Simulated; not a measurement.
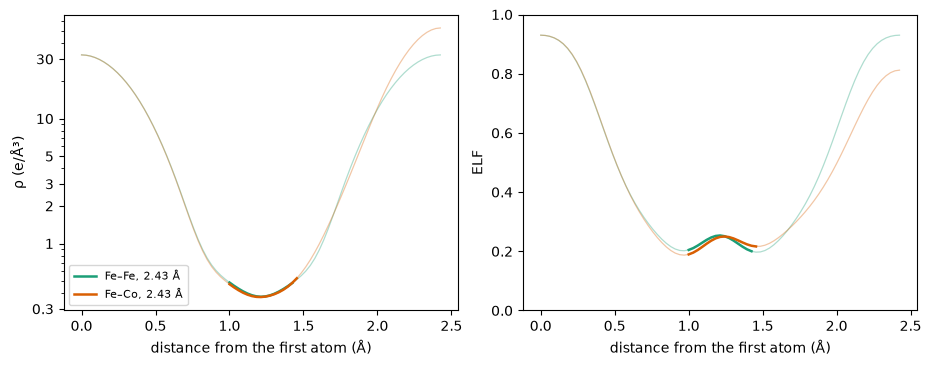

*Fe3Co. Valence pseudo-density and ELF along straight lines between neighbouring atoms. Thin, pale parts lie inside the atomic spheres.*

Space group P4/mmm; a cell that goes back to a database of computed crystals (as listed there, or changed since), not necessarily the ambient phase; the SCF solution may not be the lowest one; PAW files of the earlier set (soft_1); spin-polarised.

The calculation used DFT PBEsol, scalar-relativistic, plane waves, PAW.

Core electrons are frozen (PAW), and the valence fields are smoothed inside the atomic spheres.

Compare the contacts.

Fe–Fe (2.43 Å): ρ is about 0.37 e/Å³ halfway; the ELF is about 0.25 at the midpoint; no localised pair shows between them.
Fe–Co (2.43 Å): the density is about 0.37 e/Å³ at the midpoint; the ELF is about 0.25 at the midpoint (no localised pair shows between them).

A run of the PBEsol single point behind this (4 atoms in its input) took 13 s of wall time on 4 threads of Intel Xeon 6975P-C (Granite Rapids), with a peak memory of 0.99 GiB. The host was shared with other jobs. The program was a development build.
